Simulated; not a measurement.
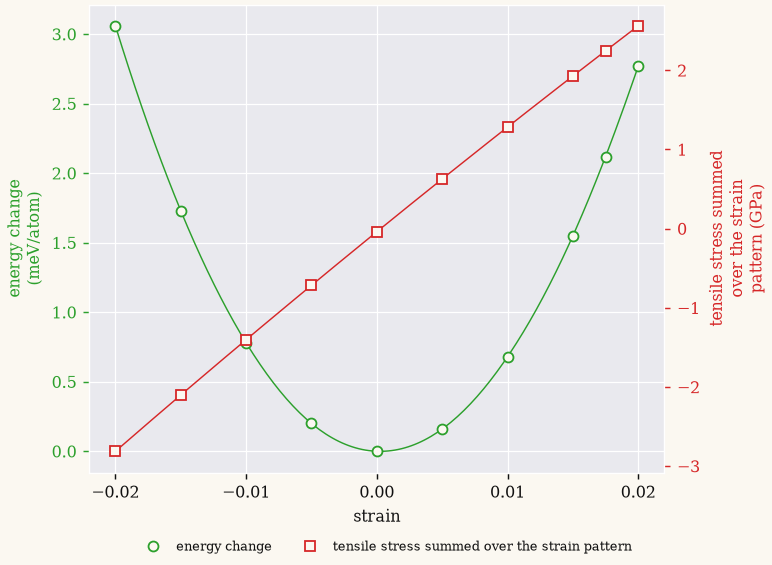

The plot gives the computed energy change and tensile stress summed over the strain pattern against strain for Ti, space group Fm-3m (No. 225).

The given structure:
```yaml
crystal:
  lattice:
    - [0.00000, 2.05515, 2.05515]
    - [2.05515, 0.00000, 2.05515]
    - [2.05515, 2.05515, 0.00000]
  atoms:
    - { symbol: Ti, position: [0.00000, 0.00000, 0.00000] }
```

Method: homogeneous strain of a crystal along one Voigt pattern with engineering shear, fractional coordinates fixed, by plane-wave density functional theory with PAW datasets, free energies less that of the undisturbed cell; scalar-relativistic. Level: r2SCAN, no spin polarisation.

wave cutoff 500 eV; k mesh 26×26×26; occupations Gaussian; smearing width 0.15 eV; k shift (0, 0, 0) (mesh steps); start relaxed; strain pattern (0, 0, 1, 0, 0, 0) (xx yy zz yz xz xy with engineering shear).

**Where is the energy change lowest, and are there other minima?**

The lowest computed point is at strain 0.0000 (0.00 meV/atom), and no other minimum shows.

**Read off the course of the tensile stress summed over the strain pattern.**

It rises from −2.813 GPa at strain −0.0200 to 2.562 GPa at 0.0200, and changes sign near 0.0003.

The computed values:

```
 strain  energy change (meV/atom)  tensile stress summed over the strain pattern (GPa)
-0.0200                      3.06                                               -2.813
-0.0150                      1.73                                               -2.102
-0.0100                      0.78                                               -1.403
-0.0050                      0.20                                               -0.716
 0.0000                      0.00                                               -0.039
 0.0050                      0.16                                                0.627
 0.0100                      0.68                                                1.283
 0.0150                      1.55                                                1.928
 0.0175                      2.12                                                2.246
 0.0200                      2.77                                                2.562
```

Run times: 10 of the runs behind this (r2SCAN single point) needed 12 to 33 s of wall time each (median 32 s), on one thread of Intel Xeon Platinum 8175M (Skylake/Cascade Lake). Launch command: `dft run input.yaml --threads 1 --pin off --max-ram 2560MiB --backend cpu --events-out ev --progress --plain --runs-dir out`. The hosts were shared with other jobs. The program was a development build.
